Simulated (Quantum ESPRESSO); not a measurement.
Run report: Ni₃Si, single-point calculation (part 3 of 3)

Ni₃Si (Pm-3m, 4 atoms in the cell); Kohn-Sham DFT of a periodic cell, PBE, SSSP 1.3 efficiency PBE, spin-polarised (Quantum ESPRESSO 7.5); cutoff 748.31 eV, 8×8×8 k-mesh, fermi-dirac of 0.05 eV, collinear spins. The structure derives from an entry of the Crystallography Open Database. The volume is scaled by 0.94.

### What the program printed, continued
```
   -85.3318 -85.3025 -85.2980 -45.8153 -45.8050 -45.7947 -45.7674 -45.7593
   -45.7444 -45.6213 -45.5967 -45.5831   6.6204  12.2248  13.3273  13.8488
    14.0853  14.3129  14.5574  15.4397  15.6940  15.9300  16.3307  16.8532
    16.8953  17.1371  17.2877  17.3353  17.8442  18.8980  19.6863  23.7810
    24.4712  25.1286  26.5121  26.8164  28.9250  29.3987  30.4975  31.6330
    33.5620  35.7153

          k = 0.0000 0.1250 0.3750 (  1936 PWs)   bands (ev):

   -85.3267 -85.3075 -85.2980 -45.8069 -45.7940 -45.7870 -45.7709 -45.7642
   -45.7399 -45.6379 -45.6028 -45.5858   7.4218  10.9072  13.6141  13.9082
    14.0128  14.6942  14.7021  15.4436  15.5476  15.9378  16.0694  16.4950
    16.6996  16.8914  17.0694  17.2836  17.8347  19.8295  20.9122  22.8163
    23.7295  24.6902  25.2441  26.8999  29.9773  30.2237  30.8759  32.0249
    33.6452  35.1344

          k = 0.0000 0.1250-0.5000 (  1948 PWs)   bands (ev):

   -85.3234 -85.3107 -85.2980 -45.8008 -45.7886 -45.7877 -45.7697 -45.7679
   -45.7378 -45.6452 -45.6054 -45.5874   7.9916  10.1208  13.7216  13.9440
    13.9778  14.7490  14.9847  15.4424  15.6538  15.7751  16.0536  16.2875
    16.6244  16.7620  16.8907  17.2940  17.8339  20.5483  21.8451  21.8706
    23.5493  23.6826  25.3248  26.6424  29.9210  30.2803  32.2319  33.6796
    33.7795  33.9898

          k = 0.0000 0.2500 0.2500 (  1939 PWs)   bands (ev):

   -85.3283 -85.3039 -85.3000 -45.8208 -45.7967 -45.7842 -45.7744 -45.7611
   -45.7309 -45.6438 -45.6032 -45.5741   7.1371  12.4660  12.5958  13.8757
    13.9942  14.4501  14.8200  15.1462  15.6281  15.8199  16.5555  16.6383
    16.7829  16.9980  17.0811  17.4031  17.6209  18.5889  20.4918  22.5088
    23.9335  26.8632  27.1405  27.1658  27.5012  29.4809  29.9079  33.4153
    33.7563  34.0690

          k = 0.0000 0.2500 0.3750 (  1942 PWs)   bands (ev):

   -85.3236 -85.3077 -85.3008 -45.8231 -45.7863 -45.7813 -45.7732 -45.7646
   -45.7197 -45.6629 -45.6102 -45.5701   7.8944  11.3130  12.8545  13.9216
    14.0662  14.7446  14.8824  15.2738  15.3806  16.0161  16.1947  16.4545
    16.6846  16.8143  17.0439  17.2376  17.5000  18.9102  20.9223  21.5726
    23.9504  25.3341  27.4610  27.7843  27.8995  30.2572  31.4423  32.4083
    32.5631  34.1481

          k = 0.0000 0.2500-0.5000 (  1942 PWs)   bands (ev):

   -85.3204 -85.3107 -85.3010 -45.8236 -45.7825 -45.7800 -45.7699 -45.7678
   -45.7152 -45.6707 -45.6132 -45.5692   8.4153  10.6009  12.9880  13.8921
    14.1492  14.8359  15.0897  15.1631  15.6796  15.7472  16.1590  16.1998
    16.7139  16.7294  17.0748  17.0903  17.4667  19.3801  20.0432  22.3652
    23.9542  24.3016  27.4136  27.8213  28.2707  31.0694  31.7079  31.8962
    32.8698  34.4141

          k = 0.0000 0.3750 0.3750 (  1947 PWs)   bands (ev):

   -85.3192 -85.3087 -85.3042 -45.8351 -45.7771 -45.7751 -45.7728 -45.7658
   -45.7051 -45.6836 -45.6181 -45.5603   8.5701  11.7736  11.8823  13.8411
    14.2241  14.8580  14.9504  15.2252  15.3929  16.0563  16.1765  16.4478
    16.6415  16.7312  16.7330  17.1672  17.2197  18.6354  19.5622  22.4921
    24.1566  26.1118  26.1690  28.1413  28.8511  30.6841  31.0076  31.1012
    32.8938  36.5328

          k = 0.0000 0.3750-0.5000 (  1948 PWs)   bands (ev):

   -85.3159 -85.3107 -85.3054 -45.8395 -45.7744 -45.7716 -45.7699 -45.7678
   -45.6998 -45.6923 -45.6217 -45.5570   9.0096  11.2404  12.0952  13.8091
    14.2337  14.9368  15.0394  15.1099  15.7165  15.7383  16.2739  16.2939
    16.5644  16.6894  16.7789  17.0427  17.1100  18.7835  18.9325  23.1502
    24.2535  25.2077  26.5786  28.1284  29.1945  30.3218  30.3635  31.3800
    35.1220  35.4264

          k = 0.0000-0.5000-0.5000 (  1956 PWs)   bands (ev):

   -85.3107 -85.3107 -85.3107 -45.8451 -45.7699 -45.7699 -45.7678 -45.7678
   -45.7015 -45.6944 -45.6255 -45.5528   9.3802  11.6020  11.6020  13.7756
    14.1245  14.9839  15.0987  15.0987  15.7384  15.7384  16.3423  16.4296
    16.4352  16.4352  16.8004  16.8925  16.9583  18.6370  18.6370  23.7309
    24.4010  25.6969  25.6969  28.9672  28.9672  29.1745  29.6692  32.8059
    36.1296  36.1296

          k = 0.1250 0.1250 0.1250 (  1944 PWs)   bands (ev):

   -85.3342 -85.2990 -85.2990 -45.8223 -45.8053 -45.8053 -45.7604 -45.7604
   -45.7456 -45.6159 -45.5853 -45.5853   6.2644  12.9311  13.4732  13.4732
    13.9835  14.3876  14.3876  15.4338  15.9943  15.9943  16.6693  16.6693
    17.1765  17.1765  17.3630  17.4935  17.8887  18.5940  18.5940  24.5507
    25.1734  25.1734  26.0712  27.2378  27.2378  30.6608  30.6608  32.8917
    33.2088  34.8393

          k = 0.1250 0.1250 0.2500 (  1939 PWs)   bands (ev):

   -85.3306 -85.3026 -85.2990 -45.8201 -45.8006 -45.7953 -45.7664 -45.7569
   -45.7401 -45.6359 -45.5901 -45.5824   6.7962  12.3266  13.3180  13.7473
    13.9065  14.4470  14.5941  15.3037  15.7228  15.8509  16.4127  16.7281
    16.8742  17.1566  17.1699  17.3866  17.8292  19.0072  19.2138  24.3939
    24.9031  24.9243  25.5943  27.1475  27.6187  30.1635  31.5029  32.5763
    32.7243  35.6599

          k = 0.1250 0.1250 0.3750 (  1940 PWs)   bands (ev):

   -85.3256 -85.3076 -85.2990 -45.8121 -45.7952 -45.7934 -45.7718 -45.7496
   -45.7357 -45.6537 -45.5952 -45.5835   7.5822  11.0497  13.4763  13.9177
    13.9595  14.7353  14.7403  15.3777  15.5317  15.7363  16.2704  16.5147
    16.6184  16.9288  17.1175  17.1916  17.7709  19.9583  19.9796  22.7228
    23.5197  25.0942  25.5418  27.9822  28.3724  31.0145  31.1982  32.0896
    33.2273  35.3190

          k = 0.1250 0.1250-0.5000 (  1940 PWs)   bands (ev):

   -85.3224 -85.3107 -85.2990 -45.8046 -45.7973 -45.7924 -45.7744 -45.7453
   -45.7340 -45.6612 -45.5974 -45.5845   8.1341  10.2901  13.5140  13.9402
    14.0328  14.7893  15.0760  15.3224  15.5421  15.6381  16.2516  16.3088
    16.6435  16.7209  16.9801  17.2064  17.7511  20.4381  20.8923  21.5596
    22.8004  25.2027  25.5973  27.7487  28.8096  30.6032  31.5766  33.0081
    34.4599  35.3077

          k = 0.1250 0.2500 0.2500 (  1939 PWs)   bands (ev):

   -85.3273 -85.3039 -85.3010 -45.8238 -45.8017 -45.7935 -45.7621 -45.7521
   -45.7297 -45.6596 -45.5923 -45.5752   7.3027  12.4636  12.7366  13.7217
    13.9702  14.5401  14.7947  15.1551  15.6042  15.7281  16.5506  16.5817
    16.8114  16.9013  17.0143  17.4795  17.7392  18.6243  19.6308  22.7595
    25.0085  25.5522  25.8681  27.3427  27.6387  30.8302  31.2230  32.1594
    34.2107  35.2372

          k = 0.1250 0.2500 0.3750 (  1946 PWs)   bands (ev):

   -85.3227 -85.3077 -85.3016 -45.8240 -45.8025 -45.7946 -45.7594 -45.7446
   -45.7194 -45.6794 -45.5973 -45.5707   8.0391  11.4348  12.8511  13.8345
    14.1555  14.7128  14.9179  15.2253  15.4152  15.6987  16.4010  16.5596
    16.6267  16.7327  16.9871  17.2513  17.6202  18.9117  20.1523  21.3655
    23.8916  25.5966  26.3922  27.8469  28.8596  30.2698  31.5200  32.6064
    33.6425  35.4400

          k = 0.1250 0.2500-0.5000 (  1942 PWs)   bands (ev):

   -85.3197 -85.3107 -85.3017 -45.8237 -45.8007 -45.7973 -45.7588 -45.7407
   -45.7151 -45.6874 -45.5996 -45.5695   8.5360  10.7646  12.9297  13.8855
    14.2306  14.8931  15.0067  15.1590  15.5213  15.5687  16.3101  16.4279
    16.6207  16.7198  16.9752  17.0913  17.5681  19.3297  19.9953  21.1371
    23.1822  25.7233  26.8812  28.0547  28.5049  29.9056  32.5150  32.8594
    34.6423  34.7140

          k = 0.1250 0.3750 0.3750 (  1949 PWs)   bands (ev):

   -85.3186 -85.3087 -85.3047 -45.8352 -45.8021 -45.7958 -45.7484 -45.7428
   -45.7051 -45.7008 -45.6029 -45.5606   8.6818  11.8195  12.0433  13.8106
    14.2537  14.7673  15.0829  15.0964  15.4518  15.7236  16.3883  16.4685
    16.5557  16.7409  16.8120  17.1699  17.3936  18.5503  19.4165  21.3533
    24.5625  24.9023  26.0388  28.2375  29.9742  30.0549  31.4036  33.0680
    33.8732  36.7479

          k = 0.1250 0.3750-0.5000 (  1940 PWs)   bands (ev):

   -85.3155 -85.3107 -85.3058 -45.8394 -45.7994 -45.7977 -45.7457 -45.7402
   -45.7095 -45.6998 -45.6056 -45.5572   9.0854  11.4010  12.1816  13.8295
    14.1817  14.8990  15.0643  15.1058  15.6312  15.6432  16.2842  16.4000
    16.5986  16.7035  16.7696  17.0255  17.3018  18.6841  18.8353  21.6944
    24.0123  25.2498  26.2470  27.5303  30.0635  30.3837  31.9553  33.0448
    35.3144  35.6135

          k = 0.1250-0.5000-0.5000 (  1964 PWs)   bands (ev):

   -85.3107 -85.3107 -85.3107 -45.8451 -45.7977 -45.7977 -45.7401 -45.7401
   -45.7188 -45.6944 -45.6084 -45.5528   9.4115  11.7681  11.7681  13.8046
    13.9750  15.0127  15.0127  15.2166  15.6963  15.6963  16.1629  16.5299
    16.5299  16.5421  16.7791  16.8774  17.1495  18.5199  18.5199  22.0660
    24.5596  24.5596  26.4505  26.7802  30.5434  30.5434  32.2681  33.0223
    36.1557  36.1557

          k = 0.2500 0.2500 0.2500 (  1926 PWs)   bands (ev):

   -85.3244 -85.3038 -85.3038 -45.8281 -45.8066 -45.8066 -45.7419 -45.7419
   -45.7244 -45.6858 -45.5782 -45.5782   7.7751  12.3560  13.1212  13.1212
    14.1689  14.7293  14.7293  15.1700  15.5385  15.5385  16.5618  16.5618
    16.5902  16.8964  16.8964  17.6261  17.8111  18.7333  18.7333  22.6702
    24.0078  24.0078  27.6991  27.6991  28.1231  29.5290  33.1980  33.1980
    35.7403  35.7705

          k = 0.2500 0.2500 0.3750 (  1945 PWs)   bands (ev):

   -85.3204 -85.3078 -85.3038 -45.8281 -45.8159 -45.8111 -45.7383 -45.7257
   -45.7162 -45.7071 -45.5813 -45.5698   8.4427  11.7360  12.7768  13.6128
    14.3738  14.6383  14.8926  15.2314  15.4477  15.4995  16.3683  16.4912
    16.6358  16.7751  16.9122  17.3506  17.7252  18.8572  18.9001  21.2875
    22.7556  24.5490  27.8605  28.1248  28.3495  30.5353  33.1179  34.5437
    34.9008  36.0155

          k = 0.2500 0.2500-0.5000 (  1952 PWs)   bands (ev):

   -85.3175 -85.3107 -85.3038 -45.8262 -45.8191 -45.8141 -45.7375 -45.7193
   -45.7155 -45.7126 -45.5827 -45.5673   8.8651  11.2244  12.7311  13.8880
    14.4188  14.5669  15.1217  15.1310  15.3927  15.5506  16.2899  16.4235
    16.7646  16.8129  16.8180  17.0742  17.6537  18.9079  19.4350  20.3561
    22.3208  25.0782  27.0850  28.3317  28.5434  31.2916  33.9441  34.2099
    35.9105  36.4937

          k = 0.2500 0.3750 0.3750 (  1938 PWs)   bands (ev):

   -85.3170 -85.3086 -85.3063 -45.8356 -45.8222 -45.8179 -45.7297 -45.7235
   -45.7204 -45.7049 -45.5793 -45.5615   8.9768  11.9540  12.5013  13.6158
    14.3260  14.6727  14.8109  15.3877  15.5181  15.5507  16.1219  16.5423
    16.5597  16.8108  16.8903  17.3118  17.6443  18.2899  18.7054  20.6430
    22.9915  23.3463  26.2602  28.6578  30.7422  31.5139  33.8081  34.6783
    36.2792  37.4476

          k = 0.2500 0.3750-0.5000 (  1948 PWs)   bands (ev):

   -85.3144 -85.3106 -85.3069 -45.8394 -45.8223 -45.8208 -45.7381 -45.7218
   -45.7162 -45.6997 -45.5800 -45.5575   9.2763  11.8538  12.4219  13.8933
    14.0377  14.6609  14.8729  15.4882  15.5684  15.6126  16.0228  16.5142
    16.6391  16.7738  16.9641  16.9860  17.5714  18.3540  18.4899  20.4253
    22.6350  23.7020  25.4081  28.8850  31.3310  32.5551  33.9352  35.7474
    36.0033  36.1954

          k = 0.2500-0.5000-0.5000 (  1940 PWs)   bands (ev):

   -85.3106 -85.3106 -85.3106 -45.8450 -45.8224 -45.8224 -45.7468 -45.7160
   -45.7160 -45.6944 -45.5806 -45.5528   9.4881  12.2423  12.2423  13.7255
    13.8904  14.7793  14.7793  15.6548  15.6548  15.7187  15.8941  16.6454
    16.6454  16.7285  16.8215  16.8262  17.4470  18.1873  18.1873  20.5670
    23.1388  23.1388  24.5035  29.1204  33.1900  33.1900  33.6036  35.1032
    36.3234  36.3234

          k = 0.3750 0.3750 0.3750 (  1923 PWs)   bands (ev):

   -85.3147 -85.3086 -85.3086 -45.8376 -45.8328 -45.8328 -45.7515 -45.7069
   -45.7069 -45.7031 -45.5624 -45.5624   9.3187  12.1914  13.1684  13.1684
    14.4416  14.4416  14.5909  15.5757  15.5757  15.8046  15.8994  16.5194
    16.5194  16.8240  16.8240  17.4536  17.7637  18.0033  18.0033  20.1826
    22.4112  22.4112  24.5882  31.2858  31.2858  32.6684  36.2028  36.2028
    36.6095  38.2716

          k = 0.3750 0.3750-0.5000 (  1924 PWs)   bands (ev):

   -85.3126 -85.3106 -85.3086 -45.8401 -45.8380 -45.8344 -45.7597 -45.7057
   -45.7009 -45.6989 -45.5628 -45.5564   9.4788  12.4873  12.7446  13.7909
    13.9763  14.4817  14.5873  15.6090  15.6098  15.8055  16.0155  16.5252
    16.5313  16.7501  16.8263  17.2339  17.7159  17.9716  17.9754  19.8057
    22.1232  22.6647  23.7062  31.5259  32.1871  34.4460  35.3432  36.8093
    37.3238  37.6634

          k = 0.3750-0.5000-0.5000 (  1928 PWs)   bands (ev):

   -85.3106 -85.3106 -85.3106 -45.8449 -45.8390 -45.8390 -45.7677 -45.6999
   -45.6999 -45.6943 -45.5601 -45.5527   9.5663  12.9324  12.9324  13.5383
    14.0066  14.4278  14.4278  15.6411  15.6411  15.7033  16.2195  16.5565
    16.5565  16.6787  16.7212  17.1962  17.6665  17.8486  17.8486  19.6235
    22.3193  22.3193  22.7823  32.0371  34.3097  35.0417  35.0417  36.9815
    37.4249  37.4254

          k =-0.5000-0.5000-0.5000 (  1904 PWs)   bands (ev):

   -85.3106 -85.3106 -85.3106 -45.8448 -45.8448 -45.8448 -45.7752 -45.6943
   -45.6943 -45.6943 -45.5527 -45.5527   9.5991  13.4707  13.4707  13.4707
    14.0675  14.0675  14.0675  15.6358  15.6358  15.6358  16.4201  16.4201
    16.4201  16.6584  16.6584  17.4275  17.7460  17.7460  17.7460  19.3076
    22.0748  22.0748  22.0748  34.6615  34.6615  35.3468  35.3468  35.3468
    39.3812  39.3814

     the Fermi energy is    17.9576 ev

!    total energy              =   -1041.38923703 Ry
     estimated scf accuracy    <          3.5E-10 Ry
     smearing contrib. (-TS)   =      -0.00131161 Ry
     internal energy E=F+TS    =   -1041.38792542 Ry

     The total energy is F=E-TS. E is the sum of the following terms:
     one-electron contribution =    -656.01251707 Ry
     hartree contribution      =     366.46250762 Ry
     xc contribution           =    -113.21246769 Ry
     ewald contribution        =    -638.62544828 Ry

     total magnetization       =     0.00 Bohr mag/cell
     absolute magnetization    =     0.00 Bohr mag/cell

     convergence has been achieved in  18 iterations

     Computing stress (Cartesian axis) and pressure

          total   stress  (Ry/bohr**3)                   (kbar)     P=       72.97
   0.00049601   0.00000000   0.00000000           72.97        0.00        0.00
   0.00000000   0.00049601   0.00000000            0.00       72.97        0.00
   0.00000000   0.00000000   0.00049601            0.00        0.00       72.97

=------------------------------------------------------------------------------=
   JOB DONE.
=------------------------------------------------------------------------------=
```

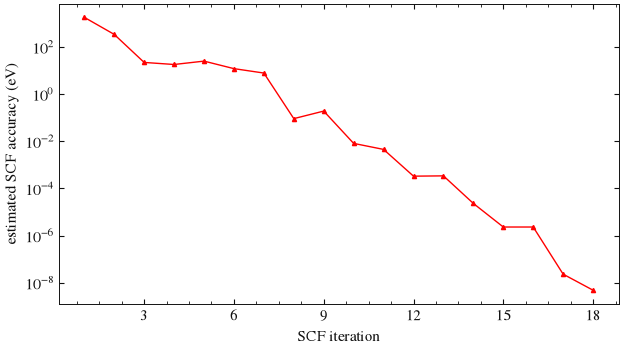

Convergence of the self-consistent field: estimated SCF accuracy against the iteration. The field takes 18 iterations in all.

The run was set up as follows.

### The input
```
&CONTROL
  calculation = 'scf'
  prefix = 'pwscf'
  outdir = './tmp'
  pseudo_dir = './pseudo'
  tstress = .true.
  disk_io = 'nowf'
/
&SYSTEM
  ibrav = 0
  nat = 4
  ntyp = 2
  ecutwfc = 55
  ecutrho = 440
  nbnd = 42
  occupations = 'smearing'
  smearing = 'fd'
  degauss = 0.00367493
  nspin = 2
  starting_magnetization(1) = 0.0556
  starting_magnetization(2) = 0
/
&ELECTRONS
  conv_thr = 8d-10
  electron_maxstep = 120
  mixing_beta = 0.3
/
ATOMIC_SPECIES
Ni    58.6934 ni_pbe_v1.4.uspp.F.UPF
Si    28.0850 Si.pbe-n-rrkjus_psl.1.0.0.UPF
CELL_PARAMETERS angstrom
   3.4696939971    0.0000000000    0.0000000000
   0.0000000000    3.4696939971    0.0000000000
   0.0000000000    0.0000000000    3.4696939971
ATOMIC_POSITIONS crystal
Ni     0.5000000000    0.5000000000    0.0000000000
Ni     0.5000000000    0.0000000000    0.5000000000
Ni     0.0000000000    0.5000000000    0.5000000000
Si     0.0000000000    0.0000000000    0.0000000000
K_POINTS automatic
8 8 8 0 0 0
```

Launched with:
```bash
OMP_NUM_THREADS=1 mpirun -n 2 pw.x -nk 2 -in pw.in > pw.out
```

### Results in brief

- outcome: converged
- space group (tolerance 0.01 Å): Pm-3m (221)
- electrons treated: 58
- free energy: −14168.8224 eV
- Fermi energy: 17.958 eV
- gap on the k-point mesh: none (metallic)
- net moment of the cell: 0.00 μB
- integrated absolute moment: 0.00 μB
- pressure: 7.30 GPa
- hardware: 2 threads of Intel Xeon @ 2.90GHz (Ice Lake), 176 GiB of memory available, shared host
- wall time: 89 s (CPU time 2.9 min)
- peak memory: 0.36 GiB

The cell is under a pressure of 7.3 GPa at this level, so it is not at its volume of zero pressure.
